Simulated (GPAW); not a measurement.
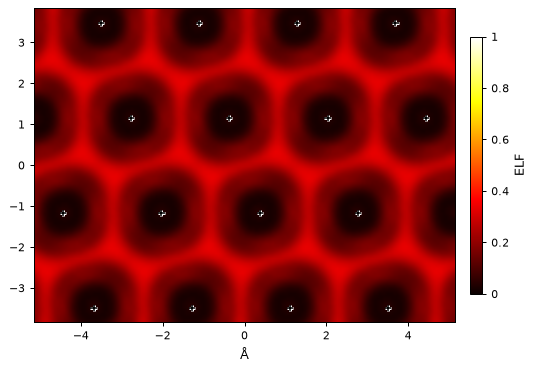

The electron localisation function on a plane through atoms (crosses mark nuclei in the plane).

The calculation used Kohn-Sham DFT of a periodic cell, PBE, GPAW PAW data sets (gpaw-data 1.2.1) in GPAW 26.7.0.

Candidates:
A. Y (slab), a = 3.65 Å, b = 3.65 Å, c = 20.75 Å, α = 90.00°, β = 90.00°, γ = 120.00°. 
B. Ir, a = 2.54 Å, b = 2.57 Å, c = 2.75 Å, α = 64.71°, β = 87.39°, γ = 61.36°. Space group P-1; computed pressure about 27 GPa in this cell.
C. Co, a = 2.40 Å, b = 2.42 Å, c = 2.44 Å, α = 109.82°, β = 107.69°, γ = 110.08°. Space group P-1; a cell that goes back to a database of computed crystals (as listed there, or changed since), not necessarily the ambient phase; spin-polarised.

### Which candidate gave the map?

Candidate C: Co on the (010) plane of the conventional cell, which holds Co. Co–Co (2.40 Å): the ELF is about 0.25 at the midpoint; no shared electron pair shows on this line. Co–Co (2.44 Å): the ELF is about 0.25 at the midpoint: no shared electron pair shows on this line.

Run times: 3 timed runs behind this (PBE single point) took 49 s to 3 min of wall time each, on one thread of various Arm Neoverse and Intel Xeon processors. The hosts were shared with other jobs.
